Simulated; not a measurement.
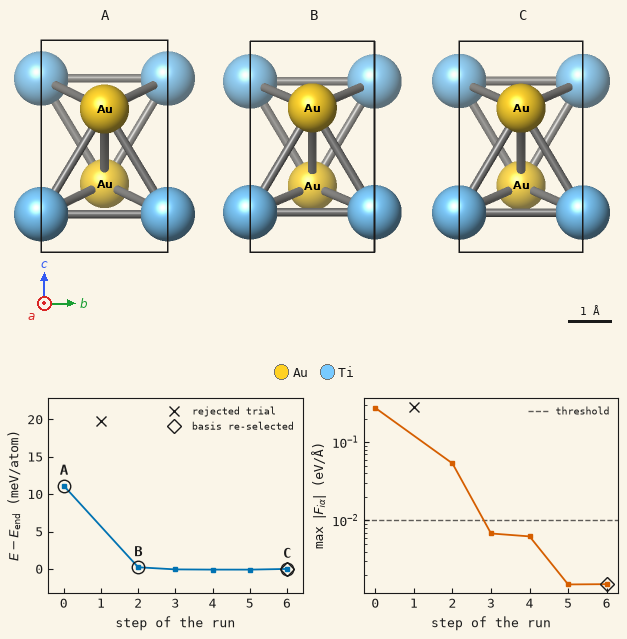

Frames of a relaxation of crystalline TiAu (set up in Pmma), marked on the history of the run. Style: ball-and-stick. Shown: the cell of the calculation, along the a axis.

The run lets cell and atoms move.

These are results of Kohn-Sham DFT of a periodic cell, PBE with D4, built-in PAW, not measurements.

Input
```yaml
crystal:
  lattice:
    - [4.61507137, 0.0, 0.0]
    - [0.0, 2.9551944, 0.0]
    - [0.0, 0.0, 4.947513]
  atoms:
    - { symbol: Au, position: [0.75, 0.5, 0.67588952] }
    - { symbol: Au, position: [0.25, 0.5, 0.32411048] }
    - { symbol: Ti, position: [0.75, 0.0, 0.17980949] }
    - { symbol: Ti, position: [0.25, 0.0, 0.82019051] }
hamiltonian:
  xc: pbe
  pseudopotentials: { kind: paw }
  dispersion: d4
kpoints:
  mp_grid: { grid: [6, 9, 6] }
scf:
  occupations: { method: fermi_dirac, width: 0.05 }
output:
  forces: true
  stress: true
relax:
  f_tol: 0.01
  max_steps: 40
  cell: { stress_tol: 0.05 }
```

Launched with:
```bash
dft run input.yaml --threads 2 --pin off --max-ram 5632MiB --backend cpu --events-out ev --progress --plain --runs-dir out
```

Question: Describe the path.

Answer: The energy falls by 11.1 meV per atom in 4 accepted moves (6 points after the start). Largest force component: 0.27 eV/Å at the start, 0.0015 eV/Å at the end. The pressure goes from −3.33 to 0.00 GPa. The line search rejected the trial step at point 1 of the run, counted from 0. At 1 point the geometry stayed and the basis and grid were re-selected for the new cell (energy shift of 0.1 meV per atom at most each time). The largest moves relative to the cell, 0.041 Å, are those of Ti atoms. Largest moves by element: Ti 0.041 Å, Au 0.035 Å. The volume changes by −2.1 %, with a 4.615 → 4.645 Å (+0.7 %), b 2.955 → 2.887 Å (−2.3 %), c 4.948 → 4.926 Å (−0.4 %). Among the contacts that change: Au–Au 2.955 → 2.887 Å, Ti–Ti 2.955 → 2.887 Å, Ti–Ti 2.914 → 2.971 Å, Au–Au 2.890 → 2.940 Å. The space group stays Pmma (No. 51). At step 1 the optimiser overshot: the energy rose above the start, and later steps came back. The run took 20 s on 2 threads of Intel(R) Xeon(R) Platinum 8488C (Sapphire Rapids), with other jobs on the host, peak memory 0.53 GiB. Energy changes below include the shifts from bases selected anew. From step 0 to 2: Ti atoms move most (0.05 Å), volume −1.8 %, energy −10.9 meV per atom. From step 2 to 6: volume −0.3 %, energy −0.2 meV per atom.

```json
{"step": "0", "E − E(0), meV/atom": "0.00", "largest force component, eV/Å": "0.2747", "pressure, GPa": "-3.33", "volume, Å³/atom": "16.869", "note": ""}
{"step": "1", "E − E(0), meV/atom": "8.60", "largest force component, eV/Å": "0.2855", "pressure, GPa": "7.28", "volume, Å³/atom": "15.887", "note": "rejected"}
{"step": "2", "E − E(0), meV/atom": "-10.90", "largest force component, eV/Å": "0.0536", "pressure, GPa": "-0.42", "volume, Å³/atom": "16.568", "note": ""}
{"step": "3", "E − E(0), meV/atom": "-11.19", "largest force component, eV/Å": "0.0068", "pressure, GPa": "0.18", "volume, Å³/atom": "16.496", "note": ""}
{"step": "4", "E − E(0), meV/atom": "-11.21", "largest force component, eV/Å": "0.0062", "pressure, GPa": "-0.02", "volume, Å³/atom": "16.514", "note": ""}
{"step": "5", "E − E(0), meV/atom": "-11.22", "largest force component, eV/Å": "0.0015", "pressure, GPa": "0.00", "volume, Å³/atom": "16.511", "note": ""}
{"step": "6", "E − E(0), meV/atom": "-11.12", "largest force component, eV/Å": "0.0015", "pressure, GPa": "0.00", "volume, Å³/atom": "16.511", "note": "same geometry, new basis"}
```
